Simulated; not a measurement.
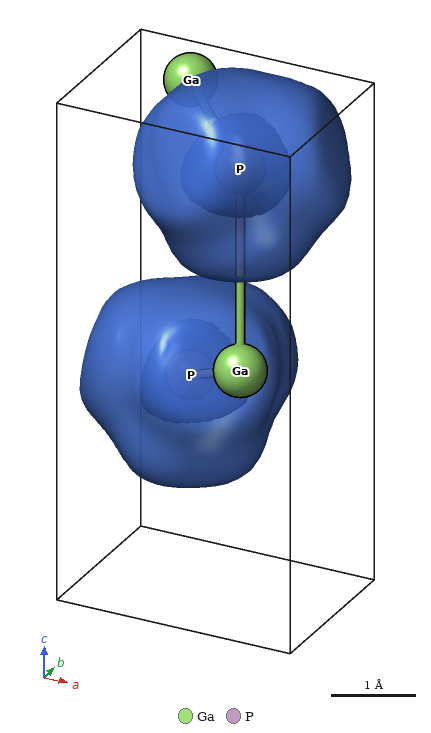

GaP. Isosurface of the electron localisation function at 0.65 (blue), seen slightly off an axis. Core shells and regions of very low density are left out. Sticks mark near contacts.

Space group P6₃mc; a structure from a database of computed crystals, not necessarily the ambient phase; changed on purpose from its base cell (strained, and its atoms moved where the space group lets them); not relaxed (largest force 1.0 eV/Å).

These are results of DFT PBE, scalar-relativistic, plane waves, PAW, not measurements.

Core electrons are frozen (PAW), and the valence fields are smoothed inside the atomic spheres.

```
Ga P
1.0
     3.95394    0.00000    0.00000
    -1.97697    3.42421    0.00000
     0.00000    0.00000    6.13794
Ga P
2 2
Cartesian
  1.9770 1.1414 2.9724
  0.0000 2.2828 6.0413
  1.9770 1.1414 5.4612
  0.0000 2.2828 2.3922
```

> Where are the electrons localised?

The surface consists of two regions on P in which the atom's valence shell and bonds are merged, counted in one cell of 4 atoms. Any copies at cell faces, edges or corners count once.

Values along the shortest contacts:
Ga–P (2.36 Å): the ELF peaks at about 0.90 in the valence shell of P, 0.9 Å from its nucleus, and is about 0.75 at the midpoint. Ga–P (2.49 Å): the ELF peaks at about 0.95 in the valence shell of P, 0.8 Å from its nucleus, and is about 0.75 at the midpoint.

Timing: the PBE single point behind this (4 atoms in its input) needed 3 s on one thread (processor not recorded). The command was `dft run input.yaml --threads 1 --pin off --max-ram 1331MiB --backend cpu --events-out ev --progress --plain --runs-dir out`. The program was a development build.
